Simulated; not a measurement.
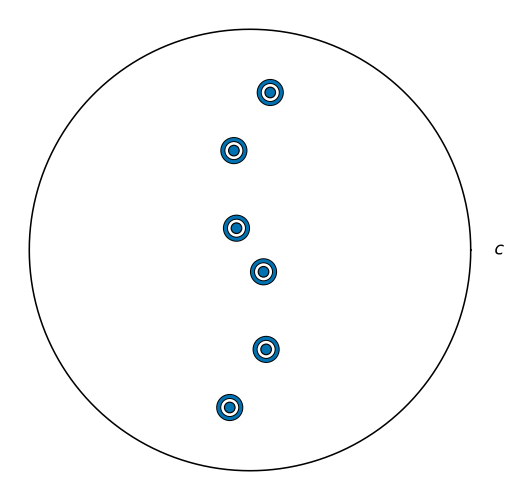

Stereographic projection: filled dots lie in the upper hemisphere, open rings in the lower. The a axis points at the viewer. The poles are all faces of one general form. Computed from the symmetry operations of a computed or model structure of composition TiCl2.

Name the crystal class.

Answer. -3m (D3d), order 12, trigonal system: one threefold axis, three twofold axes, three mirror planes, an inversion centre.

Can such a crystal be piezoelectric, pyroelectric or chiral?

Answer. It is centrosymmetric, so neither piezoelectric nor pyroelectric; it is not chiral.

Timing: a run of the PBE+D3(BJ) cell relaxation behind this (3 atoms in its input) took 3 min on one thread of Intel Xeon 6975P-C (Granite Rapids). The host was shared, and the program was a development build.
